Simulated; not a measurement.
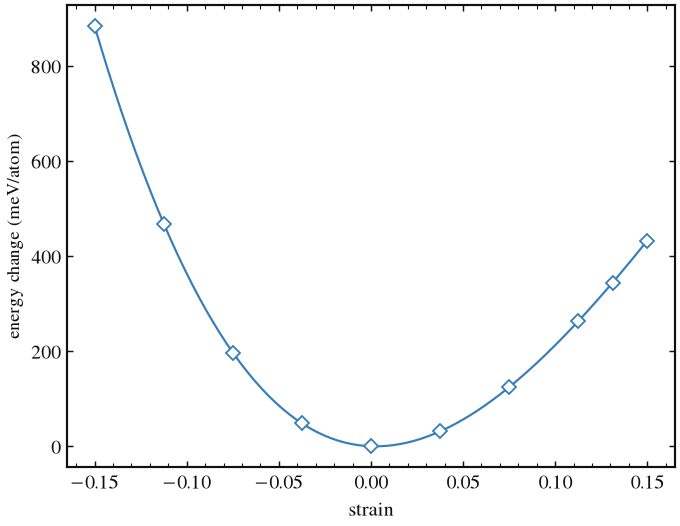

The plot gives the computed energy change against strain for Ir, space group Fm-3m (No. 225).

Cell as given: a = 2.715 Å, b = 2.715 Å, c = 2.715 Å, α = 60.00°, β = 60.00°, γ = 60.00°; 1 atom.

Method: homogeneous strain of a crystal along one Voigt pattern with engineering shear, fractional coordinates fixed, by plane-wave density functional theory with PAW datasets, free energies less that of the undisturbed cell; scalar-relativistic. Level: r2SCAN, no spin polarisation.

- wave cutoff: 500 eV
- k mesh: 22×22×22
- occupations: Gaussian
- smearing width: 0.15 eV
- k shift: (0, 0, 0) (mesh steps)
- start: as given
- strain pattern: (0, 0, 1, 0, 0, 0) (xx yy zz yz xz xy with engineering shear)

Give the values behind the plot as a table.

```tsv
strain	energy change (meV/atom)
-0.1500	883
-0.1125	468
-0.0750	197
-0.0375	48
0.0000	0
0.0375	31
0.0750	124
0.1125	263
0.1312	344
0.1500	432
```

Limits of the calculation: reference crystal is not relaxed.

Cost: 10 of the runs behind this (r2SCAN single point) needed 5.5 to 9.9 s of wall time each (median 8.4 s), on one thread of AMD EPYC 7R43 (Zen 3) or Intel Xeon 6975P-C (Granite Rapids). The hosts were shared, so the times are rough. The program was a development build.
